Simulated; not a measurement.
## Two runs on MgSe

System: MgSe (2 atoms in the cell).
Method of run 1: DFT, PBEsol, PAW with the program's default frozen-core files, scalar-relativistic; relaxation of cell and atoms, no spin polarisation.

The structure derives from an entry of the Crystallography Open Database. Text and figures count atoms from 1; the logs count them from 0 in places.

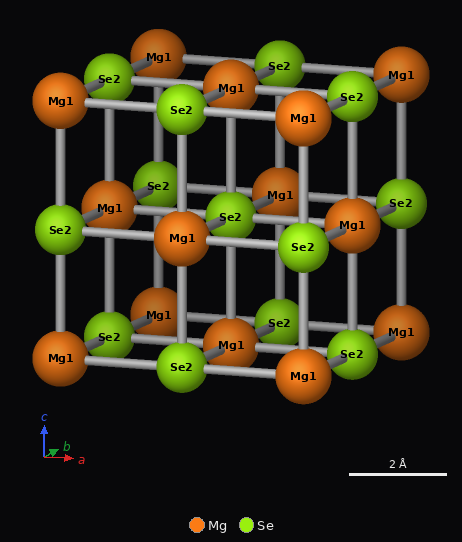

Fig. 1: The structure as given in the input (ball-and-stick view of the cell 4 times as large as that of the calculation, set on its symmetry axes, seen slightly off an axis; atoms are numbered from 1 in the order of the input).

**Input file, run 1**
```yaml
crystal:
  lattice:
    - [0.0, 2.7255, 2.7255]
    - [2.7255, 0.0, 2.7255]
    - [2.7255, 2.7255, 0.0]
  atoms:
    - { symbol: Mg, position: [0.0, 0.0, 0.0] }
    - { symbol: Se, position: [0.5, 0.5, 0.5] }
kpoints:
  mp_grid: { grid: [10, 10, 10] }
scf:
  occupations: { method: fermi_dirac, width: 0.05 }
hamiltonian:
  xc: pbesol
  pseudopotentials: { kind: paw }
relax:
  f_tol: 0.002
  max_steps: 80
  cell: {}
output:
  forces: true
  stress: true
  write_density: true
  write_potential: true
  elf: true
  volumetric_format: npy
```

Command:
```bash
dft run input.yaml --threads 1 --pin off --max-ram 3072MiB --backend cpu --events-out ev --progress --plain --runs-dir out
```

Hardware: 1 thread of Arm Neoverse V2, 24 GiB of memory available, shared host.

**Output, shortened to warnings, some set-up lines, iterations and results (run 1)**
```
Basis set: ecut = 420 eV, 749 PW (Γ), exchange–correlation on 54×54×54 points (8 copies of the dense FFT grid, shifted against one another)
Symmetry: 48 space group operations
k-points: 47 of 1000
Initial density: superposition of atomic densities (neutral atoms: chi_scale 0, normalization atom), corrected by the library's trained network
[...]
SCF iter   1: F=—  HF=-7338.786221 eV  |F-HF|=—  |Δ(HF+E_count)|=         —  Δρ=2.55e-3  dr2=3.22e-3  ethr=1.77e-3  ⟨swp⟩=5.8  Hψ=3869  notcnv=0
SCF iter   2: F=—  HF=-7338.784367 eV  |F-HF|=—  |Δ(HF+E_count)|=   1.85e-3  Δρ=1.05e-3  dr2=3.19e-4  ethr=1.24e-5  ⟨swp⟩=3.0  Hψ=1866  notcnv=0
SCF iter   3: F=—  HF=-7338.784360 eV  |F-HF|=—  |Δ(HF+E_count)|=   6.78e-6  Δρ=3.07e-4  dr2=1.97e-5  ethr=1.23e-6  ⟨swp⟩=2.6  Hψ=1370  notcnv=0
SCF iter   4: F=—  HF=-7338.784369 eV  |F-HF|=—  |Δ(HF+E_count)|=   8.31e-6  Δρ=5.92e-5  dr2=7.44e-7  ethr=7.58e-8  ⟨swp⟩=1.0  Hψ=799  notcnv=0
SCF iter   5: F=-7338.784369 eV  HF=-7338.784369 eV  |F-HF|=3.61e-10  |Δ(HF+E_count)|=   3.14e-7  Δρ=2.39e-6  dr2=1.66e-9  ethr=2.86e-9  ⟨swp⟩=1.1  Hψ=822  notcnv=0
SCF iter   6: F=-7338.784369 eV  HF=-7338.784369 eV  |F-HF|=5.08e-10  |Δ(HF+E_count)|=   1.39e-9  Δρ=8.90e-7  dr2=4.88e-10  ethr=6.37e-12  ⟨swp⟩=4.9  Hψ=4267  notcnv=0
SCF 1 converged in 6 iterations: F = -7338.784369 eV  dr2 = 4.88e-10
relax step   1: F+E_penalty+E_count = -7338.78436897 eV  Δ(F+E_penalty+E_count) = +0.000e0 eV  max|allowed force component| = 2.275e-29 eV/Å  Δτ_max = 0.0000 Å  P = -0.049 …
SCF iter   1: F=—  HF=-7338.784365 eV  |F-HF|=—  |Δ(HF+E_count)|=         —  Δρ=1.34e-6  dr2=6.43e-10  ethr=2.94e-7  ⟨swp⟩=3.0  Hψ=5704  notcnv=0
SCF iter   2: F=—  HF=-7338.784369 eV  |F-HF|=—  |Δ(HF+E_count)|=   3.94e-6  Δρ=7.20e-7  dr2=6.70e-11  ethr=2.47e-12  ⟨swp⟩=3.3  Hψ=1854  notcnv=0
SCF iter   3: F=—  HF=-7338.784369 eV  |F-HF|=—  |Δ(HF+E_count)|=  6.18e-11  Δρ=3.49e-7  dr2=1.35e-11  ethr=1.00e-12  ⟨swp⟩=6.0  Hψ=3907  notcnv=0
SCF iter   4: F=-7338.784369 eV  HF=-7338.784369 eV  |F-HF|=1.09e-11  |Δ(HF+E_count)|=  1.00e-11  Δρ=2.11e-7  dr2=5.10e-12  ethr=1.00e-12  ⟨swp⟩=5.0  Hψ=3219  notcnv=0
SCF 2 converged in 4 iterations: F = -7338.784369 eV  dr2 = 5.10e-12
relax step   2: F+E_penalty+E_count = -7338.78436897 eV  Δ(F+E_penalty+E_count) = -2.765e-10 eV  max|allowed force component| = 5.785e-30 eV/Å  Δτ_max = 0.0000 Å  P = -0.049 …
basis re-selected at this cell: Δ(F+E_penalty+E_count) = -2.765e-10 eV, ΔP = +0.000 GPa vs the last step (what re-selecting the basis moved, of the pressure what is left beyond the Pulay correction that the steps carried, after the strain that the cell walked since its last selection, with what the …
SCF converged after 4 iterations
Free energy (F): -7338.784369 eV
Harris-Foulkes:  -7338.784369 eV  (|F-HF|=1.09e-11)
Internal energy: -7338.784369 eV  (E = F + TS)
E sigma→0 (E₀):  -7338.784369 eV
Fermi energy:    8.599342 eV
--- Per-component energies (eV) ---
  E_band       = -701.627647
  E_kinetic    = 196.911566
  E_local      = -3825.488880  (includes V_loc(G=0)·N_el)
  E_nonlocal   = -497.749600
  E_hartree    = 1685.251886
  E_xc         = -133.551753
  E_vxc        = -137.347399  (∫ρ·V_xc dr)
  E_paw        = -2148.766412  (= ΣΔE_a)
  E_vpaw       = 191.543423  (= ΣTr[D̂ρ^β])
  E_aug_tail   = -0.000610  (compensation charges beyond the density's cutoff)
  E_ewald      = -2616.457878
  E_core_change = 1.067313  (= ΣΔE_core)
  E_smearing   = -0.000000  (= −TS)
  E_closure    = 0.000000  (closes the sum)
  Σ components = -7338.784369   (vs F -7338.784369, Δ=0.00e0)
--- Forces (eV/Å), atoms counted from 1 ---
  atom   1  Mg    -0.00000000     0.00000000     0.00000000
  atom   2  Se    -0.00000000     0.00000000    -0.00000000
  max |Σ_I F_I| component: 2.00e-29 eV/Å
--- Stress (GPa, compression-positive) ---
       -0.048570      -0.000000       0.000000
       -0.000000      -0.048570      -0.000000
        0.000000       0.000000      -0.048570
  P = ⅓ Tr σ = -0.0486 GPa (-0.486 kbar)
--- Relaxed structure (1 steps of the walk, 1 accepted, 1 SCFs on fresh bases) ---
  F+E_penalty+E_count = -7338.78436897 eV   max|allowed force component| = 5.785e-30 eV/Å   (the final SCF, on the basis selected at the relaxed cell)
  cell:  # Å, volume = 40.4919 Å³
    - [0.0, 2.7255, 2.7255]
    - [2.7255, 0.0, 2.7255]
    - [2.7255, 2.7255, 0.0]
  atoms:
    - { symbol: Mg, position: [0.0, 0.0, 0.0] }
    - { symbol: Se, position: [0.49999999999999994, 0.49999999999999994, 0.49999999999999994] }
```

The input of run 2 differs as follows (lines with − go, lines with + come):
```diff
-  mp_grid: { grid: [10, 10, 10] }
+  mp_grid: { grid: [5, 5, 5] }
-  occupations: { method: fermi_dirac, width: 0.05 }
+  occupations: { method: fixed }
```

What does this change do to the results?

The free energy of run 2 is 9.9 meV per atom higher, the joint effect of these numerical settings. The volume per atom goes from 20.25 to 20.28 Å³. The SCF takes 14 iterations over all geometry steps against 10. The irreducible k-points go from 47 to 10.

**Output, shortened to warnings, some set-up lines, iterations and results (run 2)**
```
Basis set: ecut = 420 eV, 749 PW (Γ), exchange–correlation on 54×54×54 points (8 copies of the dense FFT grid, shifted against one another)
Symmetry: 48 space group operations
k-points: 10 of 125
Initial density: superposition of atomic densities (neutral atoms: chi_scale 0, normalization atom), corrected by the library's trained network
[...]
SCF iter   1: F=—  HF=-7338.766324 eV  |F-HF|=—  |Δ(HF+E_count)|=         —  Δρ=2.13e-3  dr2=1.80e-3  ethr=1.77e-3  ⟨swp⟩=4.9  Hψ=731  notcnv=0  defer=10
SCF iter   2: F=—  HF=-7338.764652 eV  |F-HF|=—  |Δ(HF+E_count)|=   1.67e-3  Δρ=9.35e-4  dr2=2.74e-4  ethr=6.94e-6  ⟨swp⟩=2.9  Hψ=400  notcnv=0  defer=17
SCF iter   3: F=—  HF=-7338.764636 eV  |F-HF|=—  |Δ(HF+E_count)|=   1.57e-5  Δρ=2.48e-4  dr2=1.14e-5  ethr=1.06e-6  ⟨swp⟩=2.0  Hψ=323  notcnv=0  defer=15
SCF iter   4: F=—  HF=-7338.764644 eV  |F-HF|=—  |Δ(HF+E_count)|=   7.19e-6  Δρ=5.65e-5  dr2=1.66e-6  ethr=4.40e-8  ⟨swp⟩=2.0  Hψ=204  notcnv=0
SCF iter   5: F=-7338.764643 eV  HF=-7338.764643 eV  |F-HF|=5.75e-8  |Δ(HF+E_count)|=   9.26e-8  Δρ=1.07e-5  dr2=5.50e-8  ethr=6.38e-9  ⟨swp⟩=2.0  Hψ=209  notcnv=0
[... 10 lines ...]
SCF iter   3: F=—  HF=-7338.764662 eV  |F-HF|=—  |Δ(HF+E_count)|=   1.61e-5  Δρ=7.19e-6  dr2=1.41e-8  ethr=7.34e-10  ⟨swp⟩=2.0  Hψ=200  notcnv=0  defer=1
SCF iter   4: F=—  HF=-7338.764662 eV  |F-HF|=—  |Δ(HF+E_count)|=   1.28e-8  Δρ=5.80e-7  dr2=7.28e-11  ethr=5.41e-11  ⟨swp⟩=2.1  Hψ=288  notcnv=0  defer=1
SCF iter   5: F=-7338.764662 eV  HF=-7338.764662 eV  |F-HF|=8.19e-12  |Δ(HF+E_count)|=  5.46e-12  Δρ=2.60e-7  dr2=1.51e-11  ethr=1.00e-12  ⟨swp⟩=6.9  Hψ=882  notcnv=0
SCF 3 converged in 5 iterations: F = -7338.764662 eV  dr2 = 1.51e-11
relax step   3: F+E_penalty+E_count = -7338.76466210 eV  Δ(F+E_penalty+E_count) = -1.170e-5 eV  max|allowed force component| = 2.701e-31 eV/Å  Δτ_max = 0.0000 Å  P = -0.018 …
basis re-selected at this cell: Δ(F+E_penalty+E_count) = -1.170e-5 eV, ΔP = -0.001 GPa vs the last step (what re-selecting the basis moved, of the pressure what is left beyond the Pulay correction that the steps carried, after the strain that the cell walked since its last selection, with what the …
SCF converged after 5 iterations
Free energy (F): -7338.764662 eV
Harris-Foulkes:  -7338.764662 eV  (|F-HF|=8.19e-12)
Internal energy: -7338.764662 eV  (E = F + TS)
E sigma→0 (E₀):  -7338.764662 eV
Fermi energy:    7.668260 eV
--- Per-component energies (eV) ---
  E_band       = -701.826785
  E_kinetic    = 196.992561
  E_local      = -3827.819213  (includes V_loc(G=0)·N_el)
  E_nonlocal   = -497.790012
  E_hartree    = 1686.299985
  E_xc         = -133.559568
  E_vxc        = -137.358002  (∫ρ·V_xc dr)
  E_paw        = -2148.764844  (= ΣΔE_a)
  E_vpaw       = 191.548587  (= ΣTr[D̂ρ^β])
  E_aug_tail   = -0.000608  (compensation charges beyond the density's cutoff)
  E_ewald      = -2615.190275
  E_core_change = 1.067313  (= ΣΔE_core)
  E_smearing   = -0.000000  (= −TS)
  E_closure    = -0.000000  (closes the sum)
  Σ components = -7338.764662   (vs F -7338.764662, Δ=0.00e0)
--- Forces (eV/Å), atoms counted from 1 ---
  atom   1  Mg    -0.00000000     0.00000000    -0.00000000
  atom   2  Se     0.00000000     0.00000000     0.00000000
  max |Σ_I F_I| component: 5.12e-31 eV/Å
--- Stress (GPa, compression-positive) ---
       -0.017689      -0.000000      -0.000000
       -0.000000      -0.017689      -0.000000
       -0.000000      -0.000000      -0.017689
  P = ⅓ Tr σ = -0.0177 GPa (-0.177 kbar)
--- Relaxed structure (2 steps of the walk, 2 accepted, 1 SCFs on fresh bases) ---
  F+E_penalty+E_count = -7338.76466210 eV   max|allowed force component| = 2.701e-31 eV/Å   (the final SCF, on the basis selected at the relaxed cell)
  cell:  # Å, volume = 40.5508 Å³
    - [-5.09537203289559e-35, 2.7268210707958604, 2.7268210707958604]
    - [2.7268210707958604, -6.369215041119488e-36, 2.7268210707958604]
    - [2.7268210707958604, 2.7268210707958604, -6.369215041119488e-36]
  atoms:
    - { symbol: Mg, position: [-4.858106170486974e-35, 1.7665840619952628e-35, 5.594182862985e-35] }
    - { symbol: Se, position: [0.5, 0.5, 0.5] }
```

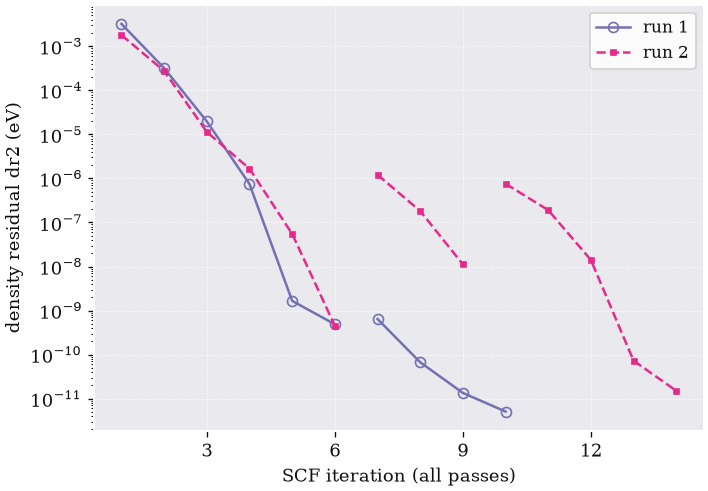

Fig. 2: Convergence of the two runs: density residual dr2 against the SCF iteration. A break in a curve parts two SCF passes. Run 1 takes 10 iterations in all, and run 2 takes 14.

**The two runs side by side**

```tsv
quantity	run 1	run 2
outcome	converged	converged
free energy per atom (eV)	−3669.3922	−3669.3823
pressure (GPa)	−0.05	−0.02
volume per atom (Å³)	20.25	20.28
largest force (eV/Å)	0.000	0.000
SCF iterations	10	14
irreducible k-points	47	10
gap on the mesh (eV)	–	2.17
wall time (shared host)	3.9 s	1.7 s
```

For run 2: These settings are looser than, or depart from, a standard set-up, so the numbers are not reference values for this system.
